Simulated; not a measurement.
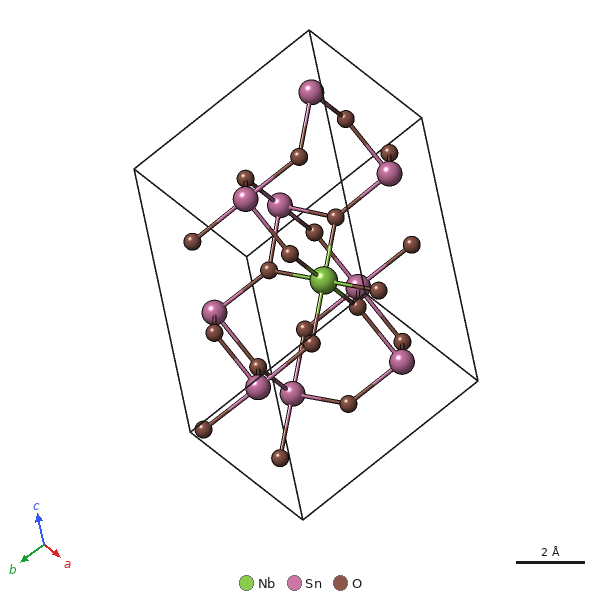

An orthographic ball-and-stick view of the structure, from a general direction. Atoms at the boundary of the supercell (the box) are drawn once for each face, edge or corner they touch. The host is SnO₂, in a cell of 24 sites, and the cell is neutral.

> What defect is present?

Niobium on a tin site (a substitutional impurity). It is bonded to six O in a distorted octahedral arrangement at about 2.0 Å. Some metal-metal contacts may not be counted.

Computational set-up: unnamed code, DFT PBEsol, scalar-relativistic, plane waves, PAW, a plane-wave cutoff of 420 eV, k-point mesh 3×3×3, Gaussian smearing of 0.02 eV, collinear spins.

> Does the defect leave unpaired spin?

Yes, a net moment of 0.9 μB per cell in this solution.

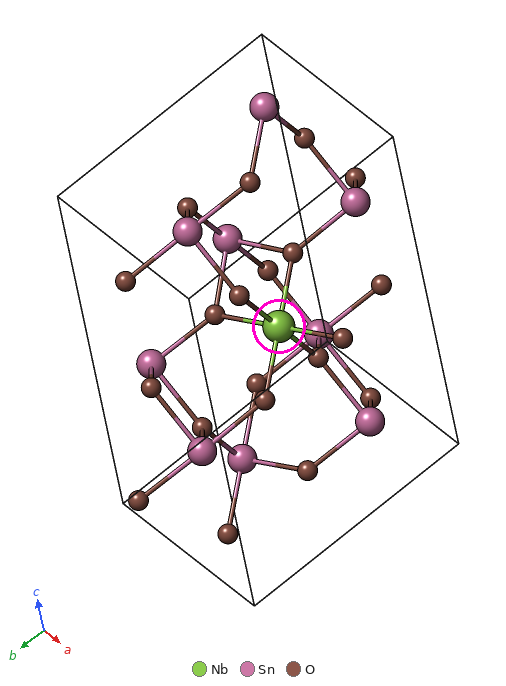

The same cell with a ring at the defect's site.

The atoms were relaxed in the host's cell with the program, DFT PBEsol, scalar-relativistic, plane waves, PAW.

The PBEsol relaxation behind this (24 atoms in its input) took 42 s of wall time on 8 threads of Arm Neoverse V1, with a peak memory of 1.7 GiB. The machine was shared with other jobs. The program was a development build.
